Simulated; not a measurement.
**Run report: C, single-point calculation**

The run: single-point calculation of C (C2/m, 10 atoms in the cell). Method and program: DFT PBEsol+D3(BJ), scalar-relativistic, plane waves, PAW, PAW set soft_1, no spin polarisation.

The structure derives from an entry of the Crystallography Open Database. Figures and captions count atoms from 1; the log counts them from 0 in places.

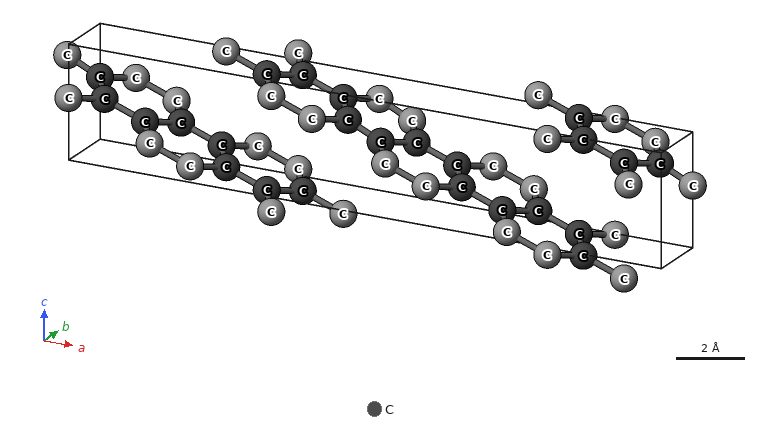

**Figure 1.** The structure as given in the input (ball-and-stick view of the cell 2 times as large as that of the calculation, set on its symmetry axes, seen slightly off an axis; neighbours outside the cell are drawn fainter). An atom can appear more than once, as a periodic image. Near neighbours in the periodic cell (some may lie outside the picture): C has 3 C at 1.19 to 1.42 Å.

Input file
```yaml
crystal:
  lattice:
    - [0.0, 1.4191802056, -3.2829684911]
    - [-2.4580922212, 0.0, 0.0]
    - [1.2290461106, 8.9951948092, 3.1837690787]
  atoms:
    - { symbol: C, position: [0.5627665045, 0.0446957715, 0.889391543] }
    - { symbol: C, position: [0.7665661209, 0.634191632, 0.068383264] }
    - { symbol: C, position: [0.9656162168, 0.2368176669, 0.2736353338] }
    - { symbol: C, position: [0.1646663127, 0.8394437018, 0.4788874035] }
    - { symbol: C, position: [0.3637164086, 0.4420697366, 0.6841394733] }
    - { symbol: C, position: [0.832483975, 0.1684344029, 0.1368688057] }
    - { symbol: C, position: [0.0315340709, 0.7710604377, 0.3421208755] }
    - { symbol: C, position: [0.2305841668, 0.3736864726, 0.5473729452] }
    - { symbol: C, position: [0.4296342627, 0.9763125075, 0.752625015] }
    - { symbol: C, position: [0.6286843586, 0.5789385424, 0.9578770847] }
basis:
  ecutwfc: 520.0
kpoints:
  mp_grid: { grid: [8, 11, 3] }
hamiltonian:
  xc: pbesol
  pseudopotentials: { kind: paw, paw: { folder: soft_1 } }
  dispersion: d3bj
scf:
  occupations: { method: gaussian, width: 0.05 }
output:
  forces: true
  stress: true
  eigenvalues: true
  write_density: true
  write_potential: true
  elf: true
  volumetric_format: npy
```

Hardware: 2 threads of Arm Neoverse N1, 98 GiB of memory available, shared host.

Launched with:
```bash
dft run input.yaml --threads 2 --pin off --max-ram 4096MiB --backend cpu --events-out ev --progress --plain --runs-dir out
```

Output
```
Warning: [file] the record states the generating functional pbe (its physics header spells it `PBE`), which answers neither for hamiltonian.xc's functional nor for the pbesol family's — results may be inconsistent (PPs are generated against a specific XC)
Warning: crystal.symmetry: narrowed to the stabiliser of the k-point mesh — unitary ops 4 → 2; excluded 2 operations that carry a point of the 8×11×3 mesh (shift [0, 0, 0]) off the mesh (the run samples exactly the mesh kpoints.mp_grid names, as under crystal.symmetry.detect: false, and its converged state has the mesh's symmetry, not the crystal's; ε∞, the Born charges and the force constants of a linear response (`dielectric:` by the response, `phonons.method: dfpt`) are averaged over those of the crystal's operations that the state keeps within a tolerance, where `mesh_tensors`, `unaveraged_element` or `gamma_mean_max_change_ev_ang2` stands beside them; a row that `dielectric.field_direction` solves alone is averaged likewise, with nothing beside; a Γ-centred mesh of equal divisions is mapped onto itself by every operation and keeps the whole group, as does a half-shifted one under kpoints.further_shifts: images)
Engine: dft, aarch64-unknown-linux-gnu
Pseudopotentials: kind: paw
Pseudopotential: C, paw, valence charge 4, recommended cutoff 420 eV (normal), [file]
Functional definition: PBEsol
  exchange = pbesol_x
  correlation = pbesol_c
Crystal: 10 atoms, lattice volume = 83.696 Å³
Basis set: ecut = 520 eV, 2249 PW (Γ), exchange–correlation on 54×40×144 points (8 copies of the dense FFT grid, shifted against one another)
Bands: 30, of which v1, the nominal top of the filled ones, is band 20 counted from 1 (19 counted from 0)
Symmetry: 2 space group operations
k-points: 133 of 264
Non-local potential: C, projectors of the file, l = 0: 2, l = 1: 2, l = 2: 1
PAW form: soft (Blöchl's): semilocal exchange-correlation on the pseudo side does not see the compensation charge
PAW frozen core: C, regenerated for the run's functional, and the local potential with it (the file was generated under x = pbe(κ = 0.804, μ = 0.2195149727645171), c = pbe(β = 0.06672455060314922))
PAW one-centre angular grid: C, 110 points (default); XC on 64 Gauss nodes
Initial density: superposition of atomic densities (chi_scale 0.1, normalization cell)
Initial wavefunctions: pseudopotential atomic-orbital guess
Functional: x = pbesol(κ = 0.804, μ = 0.12345679012345678), c = pbesol(β = 0.046)
SCF iter   1: F=—  HF=-2472.715338 eV  |F-HF|=—  |Δ(HF+E_count)|=         —  Δρ=1.42e-1  dr2=1.46e1  ethr=3.10e-3  ⟨swp⟩=6.4  Hψ=19451  notcnv=0  defer=67
preconditioner: auto → none  [insulator: Δε(μ)=0.662 eV  Ē_g=16.636 eV  σ=0.050 eV  W_gap=1.00  n_scr=16 (ndim 8)  ℏωp=25.7 eV  f_vac=0.000  D(μ)=0.00/eV (n_scr^D=0)  ε∞_Penn≈3.4]
SCF iter   2: F=—  HF=-2467.007053 eV  |F-HF|=—  |Δ(HF+E_count)|=    5.71e0  Δρ=5.31e-2  dr2=1.66e0  ethr=3.10e-3  ⟨swp⟩=3.0  Hψ=9083  notcnv=0  defer=625
SCF iter   3: F=—  HF=-2466.424409 eV  |F-HF|=—  |Δ(HF+E_count)|=   5.83e-1  Δρ=6.89e-3  dr2=1.31e-2  ethr=3.10e-3  ⟨swp⟩=2.2  Hψ=8136  notcnv=0  defer=618
SCF iter   4: F=—  HF=-2466.426390 eV  |F-HF|=—  |Δ(HF+E_count)|=   1.98e-3  Δρ=7.92e-4  dr2=1.66e-3  ethr=3.28e-5  ⟨swp⟩=2.2  Hψ=6680  notcnv=0  defer=620
SCF iter   5: F=—  HF=-2466.426032 eV  |F-HF|=—  |Δ(HF+E_count)|=   3.58e-4  Δρ=1.81e-4  dr2=3.59e-5  ethr=4.16e-6  ⟨swp⟩=2.4  Hψ=5256  notcnv=0  defer=620
SCF iter   6: F=—  HF=-2466.426017 eV  |F-HF|=—  |Δ(HF+E_count)|=   1.52e-5  Δρ=5.89e-5  dr2=1.04e-6  ethr=8.98e-8  ⟨swp⟩=2.0  Hψ=6394  notcnv=0  defer=620
SCF iter   7: F=-2466.426018 eV  HF=-2466.426018 eV  |F-HF|=2.82e-8  |Δ(HF+E_count)|=   6.38e-7  Δρ=7.47e-6  dr2=5.22e-8  ethr=2.50e-10  ⟨swp⟩=19.3  Hψ=36332  notcnv=0
SCF 1 converged in 7 iterations: F = -2466.426018 eV  dr2 = 5.22e-8
  greatest PAW one-centre occupation: 0.716 electrons in one spin orbital (limit 2), on the C atom at site 9 (counted from 0), in its partial waves of l = 0
```

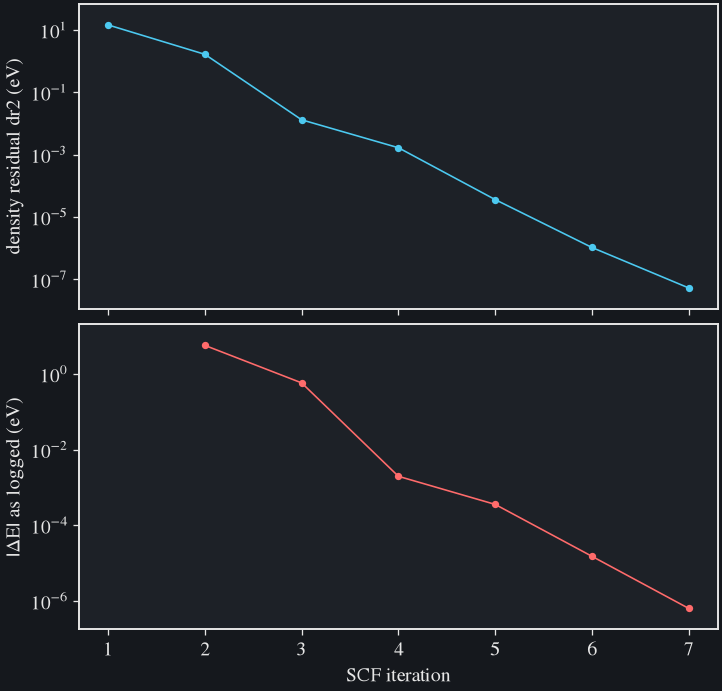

**Figure 2.** Convergence of the self-consistent field: density residual dr2 and size of the energy change against the SCF iteration. The residual falls at every step.

```
SCF converged after 7 iterations
Free energy (F): -2466.426018 eV
Harris-Foulkes:  -2466.426018 eV  (|F-HF|=2.82e-8)
Internal energy: -2466.426018 eV  (E = F + TS)
E sigma→0 (E₀):  -2466.426018 eV
Fermi energy:    7.542244 eV
--- Per-component energies (eV) ---
  E_band       = -70.171193
  E_kinetic    = 897.215775
  E_local      = -1442.362232  (includes V_loc(G=0)·N_el)
  E_nonlocal   = 239.209017
  E_hartree    = 448.603826
  E_xc         = -468.849452
  E_vxc        = -579.812898  (∫ρ·V_xc dr)
  E_paw        = -963.867926  (= ΣΔE_a)
  E_vpaw       = -81.627362  (= ΣTr[D̂ρ^β])
  E_aug_tail   = -0.000001  (compensation charges beyond the density's cutoff)
  E_ewald      = -1175.481210
  E_disp       = -1.104821  (pairwise vdW)
  E_core_change = 0.211005  (= ΣΔE_core)
  E_smearing   = -0.000000  (= −TS)
  E_closure    = 0.000000  (closes the sum)
  Σ components = -2466.426018   (vs F -2466.426018, Δ=0.00e0)
--- Forces (eV/Å), atoms counted from 1 ---
  atom   1  C     -0.00797647    -1.97340828     0.27406463
  atom   2  C     -0.00790356    15.49346906    -0.49969825
  atom   3  C     -0.00695142    -0.34586753    -0.09402382
  atom   4  C     -0.00679096    -0.16887121     0.01153072
  atom   5  C     -0.00691368    -0.24305039    -0.00819417
  atom   6  C      0.00797647     1.97340828    -0.27406463
  atom   7  C      0.00691368     0.24305039     0.00819417
  atom   8  C      0.00679096     0.16887121    -0.01153072
  atom   9  C      0.00695142     0.34586753     0.09402382
  atom  10  C      0.00790356   -15.49346906     0.49969825
  max |Σ_I F_I| component: 1.11e-16 eV/Å
--- Stress (GPa, compression-positive) ---
        3.325524       0.072020       0.008360
        0.072020      42.719954      -3.241808
        0.008360      -3.241809       0.416447
  P = ⅓ Tr σ = 15.4873 GPa (154.873 kbar)
--- Band table (eV; the first three rows and the last of 133) ---
  k-point 0: bands = ["-12.7486", "-11.5930", "-11.1261", "-8.5984", "-8.0905", "-4.0811", "-3.4848", "0.5260", "0.6408", "1.1129", "1.3468", "1.3868", "1.7194", "1.7446", "2.7983", "3.2427", "3.6980", "4.0014", "4.4709", "4.8584", "9.9331", "10.3891", "11.6445", "13.7703", "13.8013", "14.5146", "14.9112", "15.5670", "15.7044", "15.7113"]
  k-point 1: bands = ["-12.7128", "-11.8645", "-10.5953", "-9.5144", "-6.9769", "-5.4333", "-2.0625", "-0.2325", "0.5417", "0.5969", "1.2096", "1.5601", "2.0835", "2.2777", "2.8104", "3.0263", "3.8027", "4.0316", "4.6357", "4.8040", "8.7633", "11.8694", "12.0696", "12.6511", "14.1997", "14.4615", "14.9879", "15.1652", "15.7383", "15.9662"]
  k-point 2: bands = ["-12.6010", "-11.4586", "-10.9622", "-8.5127", "-7.8990", "-4.0698", "-3.3143", "-0.0100", "0.6880", "0.7262", "0.9427", "1.5467", "1.6168", "1.8815", "2.3055", "2.8062", "3.8093", "3.9902", "4.2856", "4.3676", "9.8244", "10.4826", "11.8206", "13.7835", "14.1493", "15.2452", "15.4311", "15.7463", "15.8201", "16.2355"]
  k-point 132: bands = ["-8.9910", "-8.0378", "-7.4644", "-6.8644", "-6.5127", "-5.8714", "-5.4683", "-3.7994", "-3.5828", "-3.0106", "-2.2725", "-0.2938", "0.3923", "0.4688", "1.1234", "2.6496", "3.4474", "4.2696", "4.7824", "4.9388", "8.6642", "9.0800", "10.1660", "10.7380", "11.8216", "15.2927", "15.8508", "16.5848", "17.6253", "18.6706"]
```

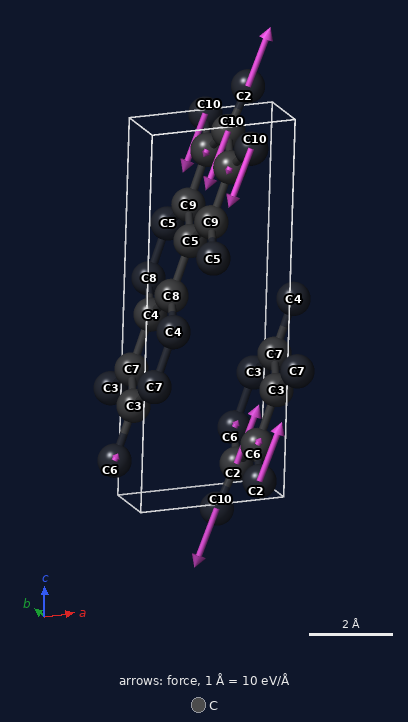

**Figure 3.** Forces on the atoms as pink arrows (ball-and-stick view of the cell of the calculation, seen slightly off an axis; neighbours outside the cell are drawn fainter; atoms are numbered from 1 in the order of the input); the smallest are left out. The largest act on C2, C10 (15.50 eV/Å). The geometry is not a stationary point of this energy.

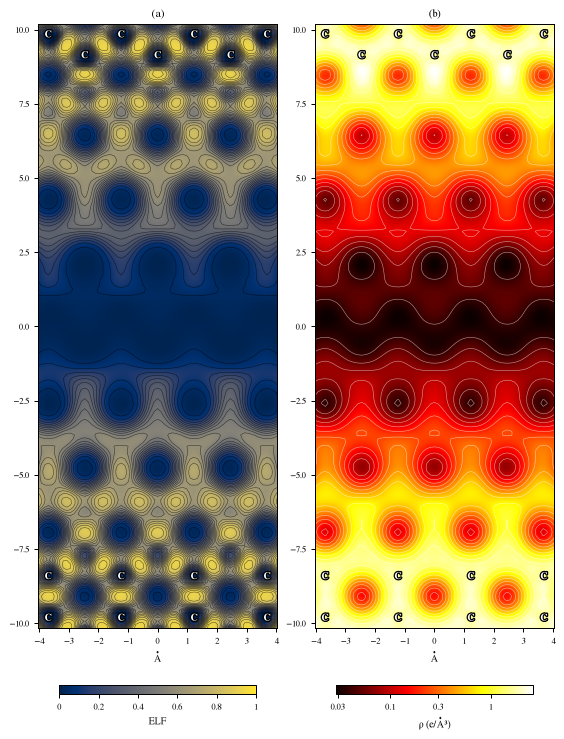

**Figure 4.** (a) electron localisation function; (b) valence electron density on the (101) plane of the conventional cell. Away from the nuclei the density in this plane falls to 0.03 e/Å³ at its lowest. The plotted fields are those of the smooth pseudo-waves, so they aren't physical inside the PAW spheres.

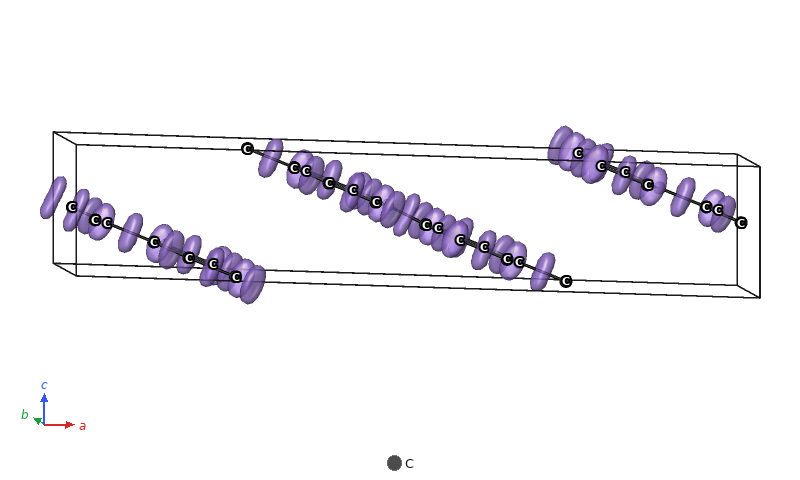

**Figure 5.** Isosurface of the electron localisation function at 0.85 (purple), seen slightly off an axis. Only the valence region is drawn (cores and ρ < 0.01 e/Å³ removed). Sticks mark near contacts. The outline is the cell set on symmetry axes. Profiles from the grid: C–C (1.19 Å): the ELF peaks at about 0.95 between the atoms (inside overlapping PAW spheres, so only a guide); a multiple bond by its length, whose ELF region spreads away from the axis.

Results in brief

```json
{"quantity": "outcome", "value": "converged"}
{"quantity": "space group (tolerance 0.01 Å)", "value": "C2/m (12)"}
{"quantity": "electrons treated", "value": "40"}
{"quantity": "free energy", "value": "−2466.4260 eV"}
{"quantity": "Fermi energy", "value": "7.542 eV"}
{"quantity": "gap on the k-point mesh", "value": "0.45 eV"}
{"quantity": "pressure", "value": "15.49 GPa"}
{"quantity": "largest force (length of the vector)", "value": "15.502 eV/Å"}
{"quantity": "wall time", "value": "38 s (CPU time 76 s)"}
{"quantity": "peak memory", "value": "0.56 GiB"}
```

Remarks

The program warns: the PAW datasets were made with another functional; the k-point mesh lowers the symmetry that the run can use.
